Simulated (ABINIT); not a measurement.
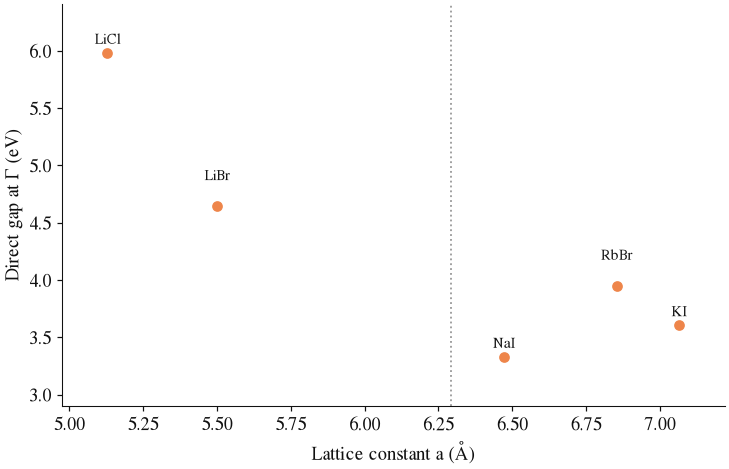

Direct gap at Γ, for six rocksalt crystals against the lattice constant, each in its database cell. All by ABINIT with LDA, without spin-orbit coupling, no moments; potentials: JTH PAW LDA v2.0 (LiCl); PseudoDojo NC SR LDA v0.4.1 standard (LiBr, KCl, NaI, RbBr and KI).

```
compound  a (Å)    k mesh  Γ (eV)
    LiCl  5.130  12×12×12    5.98
    LiBr  5.501     6×6×6    4.64
     NaI  6.473     5×5×5    3.33
    RbBr  6.854     5×5×5    3.95
      KI  7.066     5×5×5    3.60
```

> KCl (a = 6.293 Å, dotted line) is left out. Estimate its value at Γ.

A straight line through the other values at Γ gives 4.21 eV. The run gives 4.74 eV at Γ, so the line misses by 0.54 eV: a straight line in the lattice constant doesn't capture this level.

> Does the value at Γ follow the lattice constant?

Loosely: it tends to fall by about 1.1 eV per Å (correlation −0.85). More than one element changes from compound to compound, so size isn't the only cause. The lowest value is 3.33 eV (NaI) and the highest 5.98 eV (LiCl).

LDA, GGA and most meta-GGA functionals understate gaps. Spin-orbit coupling is left out, which matters for I and Br. The cells aren't all at rest for this functional, so they lie at different pressures.

Time and hardware: 6 timed runs behind this (LDA single point; inputs of 2 atoms) took 6.4 to 32 s of wall time each (median 13 s), on one thread of various Arm Neoverse processors. Launch command: `abinit run.abi > log 2>&1`. The hosts were shared, so the times are rough.
